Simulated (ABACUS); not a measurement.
**Single-point calculation at one volume of an equation of state of GeSe (part 2 of 3)**

Continued. System: GeSe (Pnma, 8 atoms in the cell). Method: Kohn-Sham DFT of a periodic cell, PBE, PseudoDojo NC SR 0.4.1 PBE standard, no spin polarisation (ABACUS 3.10.1); cutoff 1183.69 eV, 3×7×6 k-mesh, fermi-dirac of 0.05 eV. The structure derives from an entry of the Crystallography Open Database. It belongs to a series of runs on one base structure; here: volume scaled by 1.02.

Geometry of the input (Å; fractional positions):
```
10.8615  0.0000  0.0000
0.0000  3.8453  0.0000
0.0000  0.0000  4.4090
Se 0.1480  0.2500  0.5030
Se 0.6480  0.2500  0.9970
Se 0.3520  0.7500  0.0030
Se 0.8520  0.7500  0.4970
Ge 0.8790  0.2500  0.1060
Ge 0.3790  0.2500  0.3940
Ge 0.6210  0.7500  0.6060
Ge 0.1210  0.7500  0.8940
```

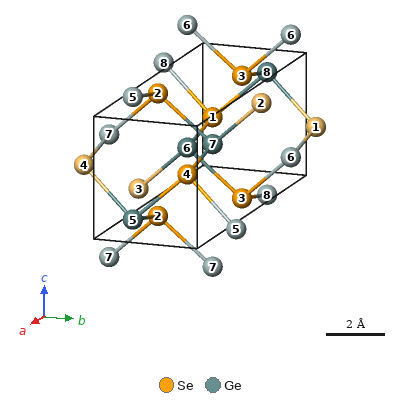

The input geometry (ball-and-stick view of the cell of the calculation, seen slightly off an axis; neighbours outside the cell are drawn fainter; atoms are numbered from 1 in the order of the input).

**Log, continued**
```
 Make real space PAO into reciprocal space.
       max mesh points in Pseudopotential = 1001
     dq(describe PAO in reciprocal space) = 0.01
                                    max q = 1124

 number of pseudo atomic orbitals for Se is 3
WARNING: norm of atomic wavefunction # 3 of atomic type Se is 0.999991, renormalized

 number of pseudo atomic orbitals for Ge is 3
WARNING: norm of atomic wavefunction # 3 of atomic type Ge is 0.999795, renormalized

 -------------------------------------------
 SELF-CONSISTENT
 -------------------------------------------
                                 init_chg = atomic

 PW ALGORITHM --------------- ION=   1  ELEC=   1--------------------------------

 Notice: Threshold on eigenvalues was too large.
 hsover_error=1.2 > DRHO=0.116934
 Origin diag ethr = 0.01
 New diag ethr = 9.74451e-05

 Density error is 0.115305320873
                          Error Threshold = 9.74451070071e-05
----------------------------------------------------------
     Energy           Rydberg                 eV
----------------------------------------------------------
 E_KohnSham     -1684.5596031111     -22919.6092229293
 E_Harris       -1682.4327553544     -22890.6719746593
 E_Fermi        0.7044722070         9.5848360979
----------------------------------------------------------

 PW ALGORITHM --------------- ION=   1  ELEC=   2--------------------------------

 Density error is 0.0225580155099
                          Error Threshold = 9.60877673943e-05
----------------------------------------------------------
     Energy           Rydberg                 eV
----------------------------------------------------------
 E_KohnSham     -1684.5825136184     -22919.9209363735
 E_Harris       -1685.9482713606     -22938.5030237541
 E_Fermi        0.7128843742         9.6992895044
----------------------------------------------------------

 PW ALGORITHM --------------- ION=   1  ELEC=   3--------------------------------

 Density error is 0.00187853624512
                          Error Threshold = 1.87983462582e-05
----------------------------------------------------------
     Energy           Rydberg                 eV
----------------------------------------------------------
 E_KohnSham     -1684.5876768771     -22919.9911861118
 E_Harris       -1684.1965379037     -22914.6694673636
 E_Fermi        0.7117887480         9.6843827452
----------------------------------------------------------

 PW ALGORITHM --------------- ION=   1  ELEC=   4--------------------------------

 Density error is 0.00012503741346
                          Error Threshold = 1.56544687094e-06
----------------------------------------------------------
     Energy           Rydberg                 eV
----------------------------------------------------------
 E_KohnSham     -1684.5879621426     -22919.9950673470
 E_Harris       -1684.6271438716     -22920.5281621199
 E_Fermi        0.7130426002         9.7014422795
----------------------------------------------------------

 PW ALGORITHM --------------- ION=   1  ELEC=   5--------------------------------

 Density error is 6.25708599337e-06
                          Error Threshold = 1.0419784455e-07
----------------------------------------------------------
     Energy           Rydberg                 eV
----------------------------------------------------------
 E_KohnSham     -1684.5879928565     -22919.9954852317
 E_Harris       -1684.5524436385     -22919.5118133075
 E_Fermi        0.7131512944         9.7029211399
----------------------------------------------------------

 PW ALGORITHM --------------- ION=   1  ELEC=   6--------------------------------

 Density error is 5.22916397305e-07
                          Error Threshold = 5.21423832781e-09
----------------------------------------------------------
     Energy           Rydberg                 eV
----------------------------------------------------------
 E_KohnSham     -1684.5879942690     -22919.9955044496
 E_Harris       -1684.5951961925     -22920.0934916452
 E_Fermi        0.7132224032         9.7038886252
----------------------------------------------------------

 PW ALGORITHM --------------- ION=   1  ELEC=   7--------------------------------

 Density error is 4.11309500152e-08
                          Error Threshold = 4.35763664421e-10
----------------------------------------------------------
     Energy           Rydberg                 eV
----------------------------------------------------------
 E_KohnSham     -1684.5879943857     -22919.9955060378
 E_Harris       -1684.5896338080     -22920.0178115228
 E_Fermi        0.7132236781         9.7039059700
----------------------------------------------------------

 PW ALGORITHM --------------- ION=   1  ELEC=   8--------------------------------

 Density error is 4.37106882391e-09
                          Error Threshold = 3.42757916794e-11
----------------------------------------------------------
     Energy           Rydberg                 eV
----------------------------------------------------------
 E_KohnSham     -1684.5879943990     -22919.9955062189
 E_KS(sigma->0) -1684.5879933156     -22919.9954914784
 E_Harris       -1684.5874232002     -22919.9877346598
 E_band         -146.4612827394      -1992.7079816453
 E_one_elec     -857.7694130712      -11670.5515878842
 E_Hartree      481.7322795222       6554.3039120301
 E_xc           -368.0500769943      -5007.5781964607
 E_Ewald        -940.5007816889      -12796.1696044231
 E_entropy(-TS) -0.0000021668        -0.0000294810
 E_descf        0.0000000000         0.0000000000
 E_exx          0.0000000000         0.0000000000
 E_Fermi        0.7132256574         9.7039329000
----------------------------------------------------------

 charge density convergence is achieved
 final etot is -22919.995506 eV
 EFERMI = 9.7039329 eV

 STATE ENERGY(eV) AND OCCUPATIONS    NSPIN == 1
 1/8 kpoint (Cartesian) = 0.0000 0.0000 0.0000 (17045 pws)
       1       -38.2866      0.0158730
       2       -38.2865      0.0158730
       3       -38.2865      0.0158730
       4       -38.2864      0.0158730
       5       -38.2864      0.0158730
       6       -38.2863      0.0158730
       7       -38.2859      0.0158730
       8       -38.2859      0.0158730
       9       -38.2399      0.0158730
      10       -38.2396      0.0158730
      11       -38.2395      0.0158730
      12       -38.2393      0.0158730
      13       -38.2313      0.0158730
      14       -38.2312      0.0158730
      15       -38.2311      0.0158730
      16       -38.2310      0.0158730
      17       -38.2184      0.0158730
      18       -38.2183      0.0158730
      19       -38.2179      0.0158730
      20       -38.2178      0.0158730
      21       -15.2448      0.0158730
      22       -15.2433      0.0158730
      23       -15.2410      0.0158730
      24       -15.2403      0.0158730
      25       -15.2402      0.0158730
      26       -15.2390      0.0158730
      27       -15.2389      0.0158730
      28       -15.2377      0.0158730
      29       -15.2069      0.0158730
      30       -15.2058      0.0158730
      31       -15.2029      0.0158730
      32       -15.2006      0.0158730
      33       -15.2005      0.0158730
      34       -15.1993      0.0158730
      35       -15.1879      0.0158730
      36       -15.1853      0.0158730
      37       -15.1838      0.0158730
      38       -15.1831      0.0158730
      39       -15.1808      0.0158730
      40       -15.1802      0.0158730
      41       -5.12076      0.0158730
      42       -4.74959      0.0158730
      43       -3.69883      0.0158730
      44       -3.11338      0.0158730
      45        1.19788      0.0158730
      46        1.90278      0.0158730
      47        3.39001      0.0158730
      48        3.94961      0.0158730
      49        4.08105      0.0158730
      50        5.56533      0.0158730
      51        5.74893      0.0158730
      52        5.90147      0.0158730
      53        6.04560      0.0158730
      54        6.50013      0.0158730
      55        7.37556      0.0158730
      56        7.54961      0.0158730
      57        8.07067      0.0158730
      58        8.27585      0.0158730
      59        8.56148      0.0158730
      60        9.26116      0.0158708
      61        10.0267    2.49260e-05
      62        12.0530    6.26776e-23
      63        12.0990    2.49464e-23
      64        12.1348    1.21930e-23
      65        12.4183    4.20748e-26
      66        12.8002    2.02526e-29
      67        12.8584    6.33150e-30
      68        13.5860    3.02771e-36
      69        14.1920    1.65243e-41
      70        14.6812    9.29741e-46
      71        14.9995    1.60061e-48
      72        15.3380    1.83458e-51

 2/8 kpoint (Cartesian) = 0.030690 0.0000 0.0000 (17023 pws)
       1       -38.2866      0.0317460
       2       -38.2865      0.0317460
       3       -38.2864      0.0317460
       4       -38.2864      0.0317460
       5       -38.2863      0.0317460
       6       -38.2863      0.0317460
       7       -38.2859      0.0317460
       8       -38.2859      0.0317460
       9       -38.2398      0.0317460
      10       -38.2397      0.0317460
      11       -38.2394      0.0317460
      12       -38.2393      0.0317460
      13       -38.2313      0.0317460
      14       -38.2312      0.0317460
      15       -38.2310      0.0317460
      16       -38.2310      0.0317460
      17       -38.2184      0.0317460
      18       -38.2184      0.0317460
      19       -38.2179      0.0317460
      20       -38.2178      0.0317460
      21       -15.2445      0.0317460
      22       -15.2437      0.0317460
      23       -15.2407      0.0317460
      24       -15.2403      0.0317460
      25       -15.2401      0.0317460
      26       -15.2396      0.0317460
      27       -15.2383      0.0317460
      28       -15.2379      0.0317460
      29       -15.2067      0.0317460
      30       -15.2061      0.0317460
      31       -15.2024      0.0317460
      32       -15.2012      0.0317460
      33       -15.2003      0.0317460
      34       -15.1996      0.0317460
      35       -15.1872      0.0317460
      36       -15.1859      0.0317460
      37       -15.1836      0.0317460
      38       -15.1833      0.0317460
      39       -15.1807      0.0317460
      40       -15.1803      0.0317460
      41       -5.04917      0.0317460
      42       -4.87101      0.0317460
      43       -3.52510      0.0317460
      44       -3.23981      0.0317460
      45        1.31635      0.0317460
      46        1.64207      0.0317460
      47        3.62690      0.0317460
      48        3.85765      0.0317460
      49        4.37756      0.0317460
      50        5.06835      0.0317460
      51        5.96724      0.0317460
      52        6.12812      0.0317460
      53        6.19081      0.0317460
      54        6.34125      0.0317460
      55        7.35914      0.0317460
      56        7.49537      0.0317460
      57        7.59215      0.0317460
      58        7.92547      0.0317460
      59        8.77338      0.0317460
      60        9.13030      0.0317457
      61        11.1673    6.18207e-15
      62        11.7947    2.19753e-20
      63        11.8948    2.96491e-21
      64        12.1513    1.75387e-23
      65        12.6915    3.56665e-28
      66        12.9179    3.84858e-30
      67        13.0152    5.50448e-31
      68        13.2527    4.75615e-33
      69        14.6086    7.94351e-45
      70        14.6299    5.19003e-45
      71        14.7293    7.10929e-46
      72        15.1216    2.77996e-49

 3/8 kpoint (Cartesian) = 0.0000 0.037151 0.0000 (17049 pws)
       1       -38.2866      0.0317460
       2       -38.2865      0.0317460
       3       -38.2865      0.0317460
       4       -38.2864      0.0317460
       5       -38.2863      0.0317460
       6       -38.2862      0.0317460
       7       -38.2859      0.0317460
       8       -38.2858      0.0317460
       9       -38.2398      0.0317460
      10       -38.2396      0.0317460
      11       -38.2395      0.0317460
      12       -38.2393      0.0317460
      13       -38.2313      0.0317460
      14       -38.2312      0.0317460
      15       -38.2311      0.0317460
      16       -38.2310      0.0317460
      17       -38.2184      0.0317460
      18       -38.2183      0.0317460
      19       -38.2179      0.0317460
      20       -38.2178      0.0317460
      21       -15.2434      0.0317460
      22       -15.2426      0.0317460
      23       -15.2411      0.0317460
      24       -15.2399      0.0317460
      25       -15.2395      0.0317460
      26       -15.2392      0.0317460
      27       -15.2389      0.0317460
      28       -15.2385      0.0317460
      29       -15.2065      0.0317460
      30       -15.2057      0.0317460
      31       -15.2028      0.0317460
      32       -15.2026      0.0317460
      33       -15.1997      0.0317460
      34       -15.1989      0.0317460
      35       -15.1894      0.0317460
      36       -15.1874      0.0317460
      37       -15.1831      0.0317460
      38       -15.1819      0.0317460
      39       -15.1804      0.0317460
      40       -15.1793      0.0317460
      41       -4.97451      0.0317460
      42       -4.61565      0.0317460
      43       -3.61068      0.0317460
      44       -3.08192      0.0317460
      45        1.04359      0.0317460
      46        1.68603      0.0317460
      47        3.23979      0.0317460
      48        3.38047      0.0317460
      49        4.15579      0.0317460
      50        5.65576      0.0317460
```

Cost: the PBE equation of state behind this (8 atoms in its input) took 2.4 min on 4 MPI ranks of Intel Xeon 6975P-C (Granite Rapids). Launch command: `OMP_NUM_THREADS=1 mpirun -np 4 abacus > log`. The host was shared with other jobs, which can slow a run.
